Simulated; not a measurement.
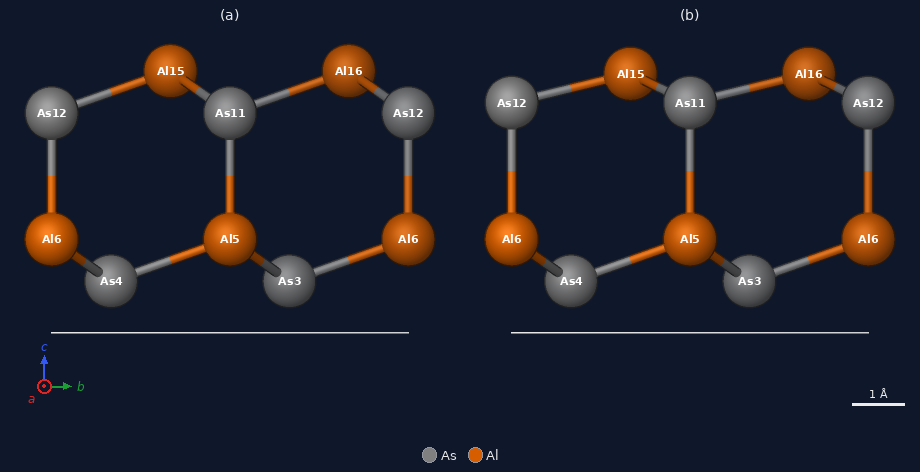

The structure of a slab of composition AlAs (cut from the F-43m phase) before (left) and after (right) a constrained relaxation, at one scale.

A ball-and-stick model of the cell of the calculation, outlined in the plane, without the vacuum (origin shifted), seen along the a axis.

Case: clean slab, lower planes held. The slab is the (1 1 1) face of AlAs. 8 atoms are held fixed.

Method: DFT PBE+D3(BJ), scalar-relativistic, plane waves, PAW.

The input:
```yaml
crystal:
  lattice:
    - [8.0103882425, 0.0, 0.0]
    - [-4.0051941213, 6.9371997122, 0.0]
    - [0.0, 0.0, 20.0877841325]
  atoms:
    - { symbol: As, position: [0.5, 0.0, 0.3982519897] }
    - { symbol: As, position: [0.5, 0.5, 0.3982519897] }
    - { symbol: As, position: [0.0, 0.0, 0.3982519897] }
    - { symbol: As, position: [0.0, 0.5, 0.3982519897] }
    - { symbol: Al, position: [0.1666666667, 0.8333333333, 0.4389511938] }
    - { symbol: Al, position: [0.1666666667, 0.3333333333, 0.4389511938] }
    - { symbol: Al, position: [0.6666666667, 0.8333333333, 0.4389511938] }
    - { symbol: Al, position: [0.6666666667, 0.3333333333, 0.4389511938] }
    - { symbol: As, position: [0.6666666667, 0.8333333333, 0.5610488062] }
    - { symbol: As, position: [0.6666666667, 0.3333333333, 0.5610488062] }
    - { symbol: As, position: [0.1666666667, 0.8333333333, 0.5610488062] }
    - { symbol: As, position: [0.1666666667, 0.3333333333, 0.5610488062] }
    - { symbol: Al, position: [0.3333333333, 0.6666666667, 0.6017480103] }
    - { symbol: Al, position: [0.3333333333, 0.1666666667, 0.6017480103] }
    - { symbol: Al, position: [0.8333333333, 0.6666666667, 0.6017480103] }
    - { symbol: Al, position: [0.8333333333, 0.1666666667, 0.6017480103] }
basis:
  ecutwfc: 420
kpoints:
  mp_grid: { grid: [2, 2, 1] }
hamiltonian:
  xc: pbe
  dispersion: d3bj
scf:
  occupations: { method: gaussian, width: 0.05 }
output:
  forces: true
  eigenvalues: true
  write_density: true
  write_potential: true
  elf: true
  volumetric_format: npy
relax:
  adjacent_minimum: "off"
  f_tol: 0.03
  max_steps: 70
  constraints: [{ sites: [0, 1, 2, 3, 4, 5, 6, 7] }]
efield:
  axis: 3
  dipole_correction: true
  ramp_width: 0.04
```

Command:
```bash
dft run input.yaml --threads 4 --pin off --max-ram 12288MiB --backend cpu --events-out ev --progress --plain --runs-dir out
```

Describe what moved and what it gained.

After 3 geometry steps the energy has fallen by 0.550 eV per cell of the calculation. Largest force component left free by the constraints: 1.4 eV/Å at the start, 0.0067 eV/Å at the end. The largest moves, 0.20 Å, are those of As9, As10, As11 and As12. As9 goes along the normal (+c). Largest moves by element: As 0.20 Å, Al 0.05 Å. The cell doesn't change. Some distances before and after: Al5–As11 2.453 → 2.656 Å, As10–Al14 2.453 → 2.380 Å. Bond angles that change, for instance: Al8–As10–Al14 109.5° → 103.7°, Al14–As10–Al15 109.5° → 114.6°, As9–Al13–As11 109.5° → 114.6°.

Timing: a run of the PBE+D3(BJ) relaxation behind this (16 atoms in its input) needed 18 s of wall time on 4 threads of Arm Neoverse V1, with a peak memory of 1.4 GiB. The host was shared with other jobs. The program was a development build.
